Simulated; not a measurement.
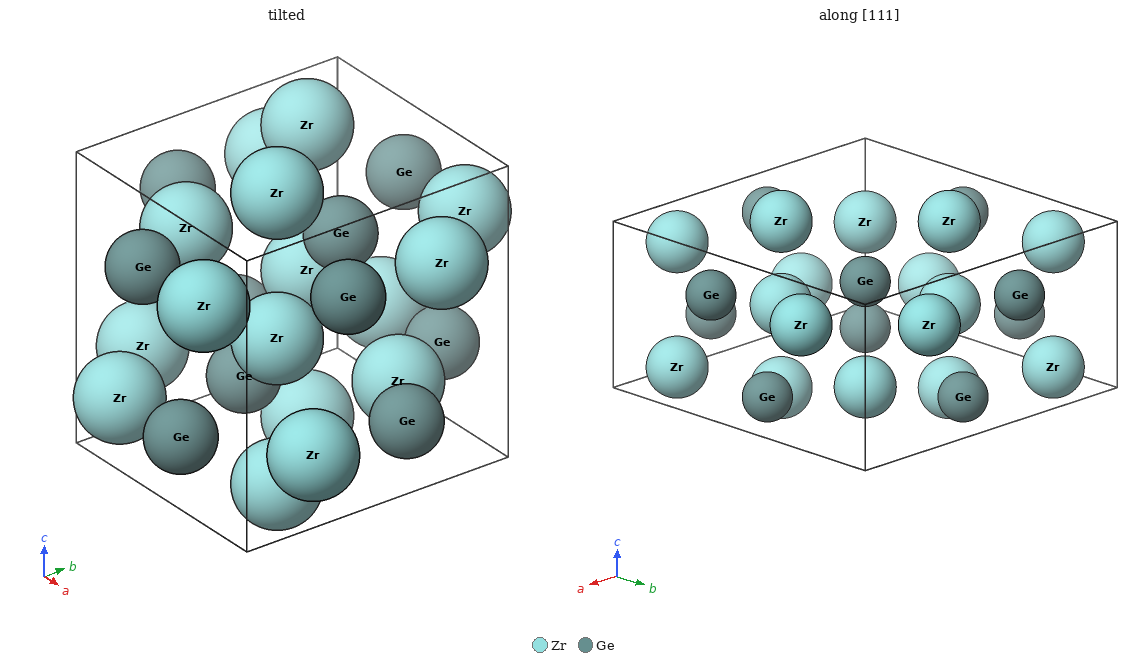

This spheres-only model is shown slightly off an axis and along [111]. Thin lines show the conventional unit cell, with boundary atoms drawn in all their periodic places. Cell: a = 8.077 Å, b = 8.077 Å, c = 5.620 Å, α = 90.00°, β = 90.00°, γ = 120.00°.

- The stoichiometry is Zr5Ge3.
- The symmetry is that of P6_3/mcm (No. 193), on a primitive hexagonal lattice.
- Atoms per cell: 16 (10 Zr, 6 Ge).
- About every Ge there are nine Zr at about 2.8 to 3.0 Å. Zr takes two kinds of site: 6g with five Ge at about 2.8 to 3.0 Å; 4d with six Ge and two Zr in a distorted cubic arrangement (about 2.9 Å to Ge, 2.8 Å to Zr). Some metal-metal contacts may not be counted.

Starting structure: a structure listed in the Materials Project. Earlier steps of the study may have refined or changed the cell and positions. It was the input of a calculation with the program.

The run behind this (16 atoms in its input) took 76 s of wall time on one thread of AMD EPYC 9R14 (Zen 4), with a peak memory of 1.7 GiB. The host was shared with other jobs. The program was a development build.
